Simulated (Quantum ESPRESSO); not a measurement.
Relaxation of cell and atoms of TiAl (part 3 of 3)

Continued. System: TiAl (2 atoms in the cell). Method: Kohn-Sham DFT of a periodic cell, PBEsol, GBRV 1.5 PBEsol, no spin polarisation (Quantum ESPRESSO 7.5); cutoff 707.5 eV, 9×9×7 k-mesh, fermi-dirac of 0.05 eV. The structure derives from an entry of the Crystallography Open Database.

Geometry of the input (Å; fractional positions):
```
2.8373  0.0000  0.0000
0.0000  2.8373  0.0000
0.0000  0.0000  4.0591
Ti 0.0000  0.0000  0.0000
Al 0.5000  0.5000  0.5000
```

Log, continued:
```
          k = 0.0000 0.2257 0.1003 (  1350 PWs)   bands (ev):

   -45.0419 -21.5507 -21.3317 -21.0874   3.2026   9.1461  10.4665  10.7683
    13.5750  13.8618  13.8945  15.6358  18.4305

          k = 0.0000 0.2257 0.2007 (  1331 PWs)   bands (ev):

   -45.0416 -21.5582 -21.3310 -21.0871   3.6589   8.0145  10.6954  11.0883
    12.9909  13.4396  13.9149  16.3169  19.9986

          k = 0.0000 0.2257 0.3010 (  1345 PWs)   bands (ev):

   -45.0414 -21.5643 -21.3304 -21.0869   4.1772   7.1056  10.9285  11.3046
    12.3452  13.3401  13.9282  16.9251  20.1162

          k = 0.0000 0.3385 0.0000 (  1340 PWs)   bands (ev):

   -45.0193 -21.5249 -21.5109 -21.0715   4.2034   9.3984   9.7576  10.5894
    13.3616  13.7691  14.8121  15.3371  17.3463

          k = 0.0000 0.3385 0.1003 (  1341 PWs)   bands (ev):

   -45.0192 -21.5279 -21.5105 -21.0714   4.3407   9.1934   9.6805  10.7726
    13.3701  13.7176  14.3159  15.1083  18.2949

          k = 0.0000 0.3385 0.2007 (  1349 PWs)   bands (ev):

   -45.0189 -21.5347 -21.5094 -21.0711   4.6933   8.6510   9.7338  10.9969
    13.2330  13.3906  13.6050  15.4480  18.7159

          k = 0.0000 0.3385 0.3010 (  1337 PWs)   bands (ev):

   -45.0187 -21.5401 -21.5086 -21.0709   5.0456   8.1883   9.8182  11.0833
    12.6114  13.4113  13.5146  15.8171  18.2050

          k = 0.0000 0.4514 0.0000 (  1340 PWs)   bands (ev):

   -45.0044 -21.6257 -21.5102 -21.0610   5.7541   7.5875   9.4955  10.9264
    13.0571  13.8546  15.5350  16.2493  16.8353

          k = 0.0000 0.4514 0.1003 (  1342 PWs)   bands (ev):

   -45.0043 -21.6252 -21.5130 -21.0609   5.8386   7.6021   9.5991  10.8982
    13.0670  13.8084  14.7055  15.8795  17.3032

          k = 0.0000 0.4514 0.2007 (  1341 PWs)   bands (ev):

   -45.0040 -21.6240 -21.5193 -21.0606   5.9804   7.8186   9.7506  10.7716
    13.0897  13.4301  13.7078  15.5627  17.3306

          k = 0.0000 0.4514 0.3010 (  1339 PWs)   bands (ev):

   -45.0038 -21.6230 -21.5243 -21.0604   6.0336   8.3477   9.5660  10.6185
    12.7204  13.1082  13.6301  15.3087  17.2662

          k = 0.1128 0.1128 0.0000 (  1357 PWs)   bands (ev):

   -45.0541 -21.5593 -21.1691 -21.1618   2.5509   9.6959  10.5527  10.5721
    13.1559  14.1377  14.3409  17.1638  17.5778

          k = 0.1128 0.1128 0.1003 (  1349 PWs)   bands (ev):

   -45.0540 -21.5629 -21.1688 -21.1616   2.7307   8.9045  10.6132  11.0066
    13.0055  14.0184  14.1830  17.3893  18.3608

          k = 0.1128 0.1128 0.2007 (  1338 PWs)   bands (ev):

   -45.0537 -21.5708 -21.1684 -21.1613   3.2255   7.6472  10.7160  11.5391
    12.6949  13.5080  14.1851  17.8612  19.3739

          k = 0.1128 0.1128 0.3010 (  1344 PWs)   bands (ev):

   -45.0535 -21.5772 -21.1680 -21.1610   3.8111   6.6171  10.8130  11.9696
    12.4581  13.0480  14.1963  18.2088  19.8350

          k = 0.1128 0.2257 0.0000 (  1352 PWs)   bands (ev):

   -45.0343 -21.5399 -21.3251 -21.1501   3.2718  10.0989  10.2445  10.6678
    13.0056  13.5788  15.1419  15.4142  17.6503

          k = 0.1128 0.2257 0.1003 (  1347 PWs)   bands (ev):

   -45.0342 -21.5431 -21.3248 -21.1499   3.4347   9.2858  10.5885  10.9013
    12.8187  13.5869  14.5902  15.7370  18.6327

          k = 0.1128 0.2257 0.2007 (  1336 PWs)   bands (ev):

   -45.0339 -21.5505 -21.3241 -21.1495   3.8740   8.2041  10.8192  11.2527
    12.4574  13.5698  13.8332  16.4300  19.3754

          k = 0.1128 0.2257 0.3010 (  1340 PWs)   bands (ev):

   -45.0337 -21.5564 -21.3236 -21.1492   4.3656   7.3389  11.0869  11.3731
    12.2974  13.1690  13.6640  17.0406  19.6432

          k = 0.1128 0.3385 0.0000 (  1338 PWs)   bands (ev):

   -45.0117 -21.5177 -21.5028 -21.1329   4.4269   9.5185   9.8733  10.8070
    13.0775  13.0959  14.8658  16.0654  17.6178

          k = 0.1128 0.3385 0.1003 (  1339 PWs)   bands (ev):

   -45.0116 -21.5206 -21.5023 -21.1327   4.5591   9.3858   9.7122  11.0089
    12.9144  13.1660  14.8567  15.3209  18.6986

          k = 0.1128 0.3385 0.2007 (  1339 PWs)   bands (ev):

   -45.0113 -21.5273 -21.5014 -21.1324   4.8975   8.8339   9.7778  11.2370
    12.6458  13.2562  14.0304  15.5021  19.0586

          k = 0.1128 0.3385 0.3010 (  1346 PWs)   bands (ev):

   -45.0111 -21.5325 -21.5006 -21.1321   5.2332   8.3679   9.8786  11.2841
    12.5542  13.3146  13.4193  15.8791  18.4302

          k = 0.1128 0.4514 0.0000 (  1341 PWs)   bands (ev):

   -44.9968 -21.6168 -21.5031 -21.1216   5.9574   7.7585   9.6333  11.1872
    12.6256  13.2159  15.5460  17.0315  17.3564

          k = 0.1128 0.4514 0.1003 (  1341 PWs)   bands (ev):

   -44.9967 -21.6163 -21.5058 -21.1215   6.0353   7.7911   9.6631  11.1785
    12.7296  13.1041  15.1428  16.2434  17.7323

          k = 0.1128 0.4514 0.2007 (  1344 PWs)   bands (ev):

   -44.9965 -21.6151 -21.5120 -21.1211   6.1696   8.0122   9.6946  11.0552
    12.8150  13.0415  14.2036  15.7239  17.4751

          k = 0.1128 0.4514 0.3010 (  1346 PWs)   bands (ev):

   -44.9963 -21.6142 -21.5169 -21.1209   6.2266   8.4717   9.5721  10.7863
    12.7059  13.2817  13.5906  15.3472  17.3049

          k = 0.2257 0.2257 0.0000 (  1355 PWs)   bands (ev):

   -45.0147 -21.5209 -21.3154 -21.2988   3.9670  10.2891  10.3032  11.0008
    12.3665  13.0631  15.2580  16.1320  17.1203

          k = 0.2257 0.2257 0.1003 (  1345 PWs)   bands (ev):

   -45.0146 -21.5240 -21.3151 -21.2985   4.1135   9.5704  10.8445  11.0007
    12.1865  13.0762  15.3211  15.6208  17.4445

          k = 0.2257 0.2257 0.2007 (  1345 PWs)   bands (ev):

   -45.0144 -21.5308 -21.3143 -21.2980   4.5014   8.6743  10.9940  11.4332
    11.8774  13.1056  14.2072  16.4300  17.6374

          k = 0.2257 0.2257 0.3010 (  1346 PWs)   bands (ev):

   -45.0141 -21.5362 -21.3137 -21.2976   4.9164   7.9561  10.9790  11.6914
    12.1772  13.0987  13.1991  17.1842  17.7126

          k = 0.2257 0.3385 0.0000 (  1355 PWs)   bands (ev):

   -44.9924 -21.4993 -21.4822 -21.2864   5.0754   9.7729  10.1772  11.1646
    12.1666  12.7278  14.9010  17.1292  17.5748

          k = 0.2257 0.3385 0.1003 (  1352 PWs)   bands (ev):

   -44.9923 -21.5021 -21.4818 -21.2862   5.1926   9.7336   9.9102  11.3866
    12.0616  12.8515  15.0739  16.0151  17.7484

          k = 0.2257 0.3385 0.2007 (  1355 PWs)   bands (ev):

   -44.9920 -21.5083 -21.4809 -21.2856   5.4897   9.1774   9.9479  11.7440
    11.9454  13.0736  14.5830  15.6194  17.6433

          k = 0.2257 0.3385 0.3010 (  1350 PWs)   bands (ev):

   -44.9918 -21.5132 -21.4802 -21.2852   5.7797   8.7299   9.9625  11.8922
    12.3614  13.2109  13.4023  15.9802  17.7753

          k = 0.2257 0.4514 0.0000 (  1348 PWs)   bands (ev):

   -44.9777 -21.5942 -21.4852 -21.2733   6.5203   8.2420  10.0166  11.5600
    12.1437  12.2312  15.4171  18.2152  18.4775

          k = 0.2257 0.4514 0.1003 (  1350 PWs)   bands (ev):

   -44.9776 -21.5937 -21.4877 -21.2731   6.5841   8.3135   9.7945  11.8252
    12.0781  12.3811  15.3475  16.9906  18.3841

          k = 0.2257 0.4514 0.2007 (  1361 PWs)   bands (ev):

   -44.9774 -21.5927 -21.4935 -21.2726   6.7085   8.5187   9.4965  11.7902
    12.2173  13.0266  14.7310  15.9571  17.5590

          k = 0.2257 0.4514 0.3010 (  1352 PWs)   bands (ev):

   -44.9772 -21.5919 -21.4982 -21.2722   6.7837   8.7624   9.3313  11.5993
    12.6938  13.6481  13.6990  15.3443  17.3400

          k = 0.3385 0.3385 0.0000 (  1364 PWs)   bands (ev):

   -44.9703 -21.4784 -21.4644 -21.4519   6.0827   9.7475  10.4904  11.0949
    11.5591  12.7424  14.8554  16.9199  17.8668

          k = 0.3385 0.3385 0.1003 (  1343 PWs)   bands (ev):

   -44.9702 -21.4810 -21.4640 -21.4516   6.1760   9.6097  10.5571  10.6477
    12.1319  12.8834  15.0415  16.4959  16.9945

          k = 0.3385 0.3385 0.2007 (  1357 PWs)   bands (ev):

   -44.9700 -21.4867 -21.4632 -21.4509   6.4084   9.2493  10.0218  11.2340
    12.6957  13.1501  15.2311  15.6447  16.0040

          k = 0.3385 0.3385 0.3010 (  1358 PWs)   bands (ev):

   -44.9698 -21.4912 -21.4625 -21.4504   6.6288   8.9374   9.7349  12.2436
    12.9593  13.3258  13.6638  15.5492  16.5228

          k = 0.3385 0.4514 0.0000 (  1356 PWs)   bands (ev):

   -44.9558 -21.5683 -21.4647 -21.4425   7.2754   8.9665  10.5343  11.0861
    11.4631  12.4413  15.2298  17.4304  18.0685

          k = 0.3385 0.4514 0.1003 (  1357 PWs)   bands (ev):

   -44.9557 -21.5679 -21.4671 -21.4422   7.3393   9.0008   9.9220  11.2914
    12.0525  12.6730  15.2991  16.5628  17.7275

          k = 0.3385 0.4514 0.2007 (  1356 PWs)   bands (ev):

   -44.9555 -21.5670 -21.4724 -21.4415   7.4890   9.0136   9.3265  11.6386
    12.9591  13.2453  15.2120  15.5156  16.5298

          k = 0.3385 0.4514 0.3010 (  1356 PWs)   bands (ev):

   -44.9553 -21.5663 -21.4767 -21.4410   7.6164   8.9517   9.0355  12.5434
    13.2118  13.9369  14.2263  14.7963  16.5954

          k = 0.4514 0.4514 0.0000 (  1354 PWs)   bands (ev):

   -44.9415 -21.5523 -21.5503 -21.4513   7.8464   9.8236  10.8440  10.9242
    11.0755  11.7768  15.5065  16.6697  17.5201

          k = 0.4514 0.4514 0.1003 (  1354 PWs)   bands (ev):

   -44.9414 -21.5519 -21.5500 -21.4535   7.9382   9.5627  10.0194  11.0340
    12.1330  12.3896  15.5203  15.6128  17.4270

          k = 0.4514 0.4514 0.2007 (  1354 PWs)   bands (ev):

   -44.9412 -21.5511 -21.5492 -21.4586   8.1745   9.0949   9.3726  11.7053
    13.4333  13.4906  14.4289  15.5919  16.1569

          k = 0.4514 0.4514 0.3010 (  1366 PWs)   bands (ev):

   -44.9410 -21.5505 -21.5486 -21.4627   8.4389   8.7570   9.0404  12.8461
    13.6530  14.2318  14.5136  14.9452  15.9815

     the Fermi energy is    11.2392 ev

!    total energy              =    -125.87086379 Ry
     estimated scf accuracy    <          2.8E-12 Ry
     smearing contrib. (-TS)   =      -0.00121185 Ry
     internal energy E=F+TS    =    -125.86965194 Ry

     The total energy is F=E-TS. E is the sum of the following terms:
     one-electron contribution =     -56.44193007 Ry
     hartree contribution      =      33.28346033 Ry
     xc contribution           =     -22.22932141 Ry
     ewald contribution        =     -80.48186079 Ry

     convergence has been achieved in  11 iterations

     negative rho (up, down):  5.100E-04 0.000E+00

     Forces acting on atoms (cartesian axes, Ry/au):

     atom    1 type  1   force =     0.00000000    0.00000000    0.00000000
     atom    2 type  2   force =     0.00000000    0.00000000    0.00000000

     Total force =     0.000000     Total SCF correction =     0.000000

     Computing stress (Cartesian axis) and pressure

     negative rho (up, down):  5.100E-04 0.000E+00
          total   stress  (Ry/bohr**3)                   (kbar)     P=       -0.08
  -0.00000055   0.00000000   0.00000000           -0.08        0.00        0.00
   0.00000000  -0.00000055   0.00000000            0.00       -0.08        0.00
   0.00000000   0.00000000  -0.00000059            0.00        0.00       -0.09

=------------------------------------------------------------------------------=
   JOB DONE.
=------------------------------------------------------------------------------=
```

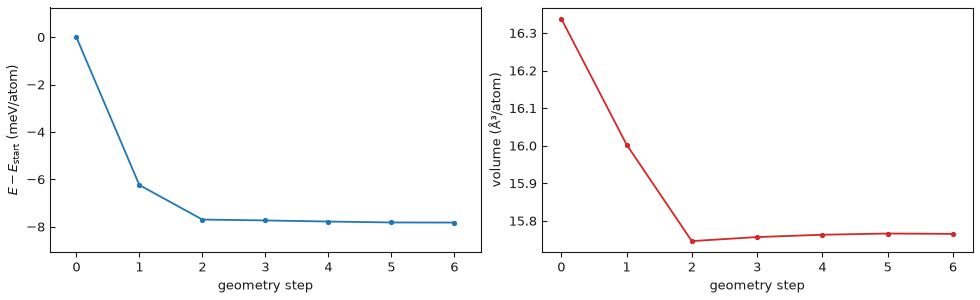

Fig. 1: Progress of the relaxation, step by step (steps are counted from 0).

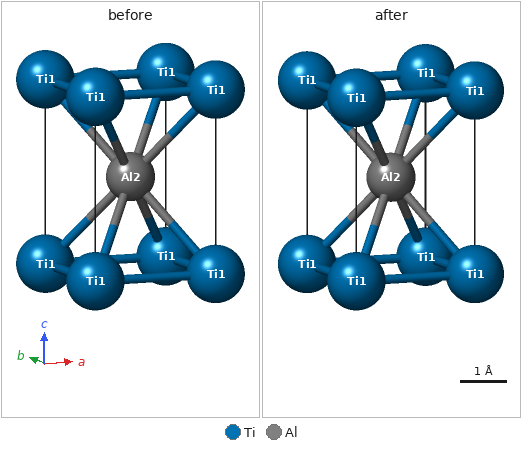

Fig. 2: Before (left) and after (right) the relaxation, at one scale (ball-and-stick view of the cell of the calculation, seen slightly off an axis). The atoms keep their places relative to the cell (all moves are under 0.005 Å). The volume changes by −3.5 %, with a = b 2.837 → 2.794 Å (−1.5 %), c 4.059 → 4.039 Å (−0.5 %). Distances before and after: Ti1–Ti1 2.837 → 2.794 Å, Al2–Al2 2.837 → 2.794 Å, Ti1–Al2 2.854 → 2.825 Å. The space group stays P4/mmm (No. 123). Over 6 geometry steps the energy falls by 7.8 meV per atom. All forces vanish by symmetry, so only the cell relaxes. (Atoms are counted from 1 in the order of the input.)

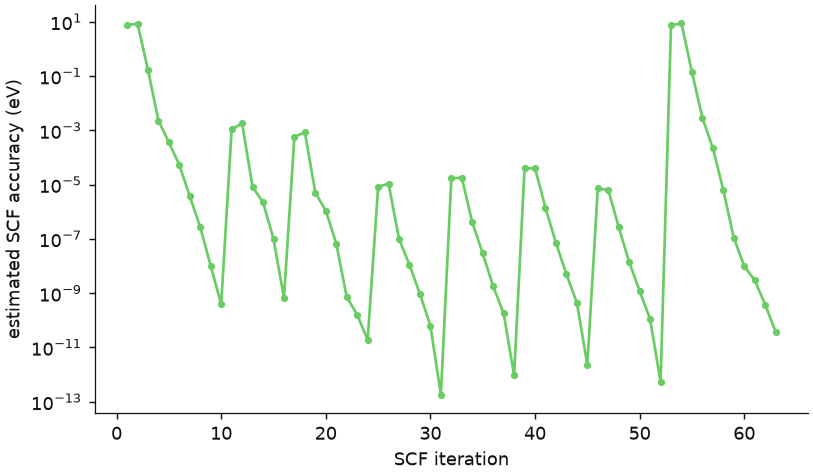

Fig. 3: Convergence of the self-consistent field: estimated SCF accuracy against the iteration. The field takes 63 iterations in all.

Results in brief:

| quantity | value |
| --- | --- |
| outcome | converged |
| space group (tolerance 0.01 Å) | P4/mmm (123) |
| electrons treated | 15 |
| free energy | −1712.5603 eV |
| Fermi energy | 11.239 eV |
| gap on the k-point mesh | none (metallic) |
| pressure | −0.01 GPa |
| final volume | 31.53 Å³ |
| largest force (length of the vector) at the end | under 0.001 eV/Å |
| final cell | a = 2.794 Å, b = 2.794 Å, c = 4.039 Å, α = 90.00°, β = 90.00°, γ = 90.00° |
| wall time | 45 s (CPU time 90 s) |
| peak memory | 0.24 GiB |

Remarks:

Notes on the run: negative rho.

Hardware used: 2 MPI ranks of Arm Neoverse V2. The host was shared with other jobs.
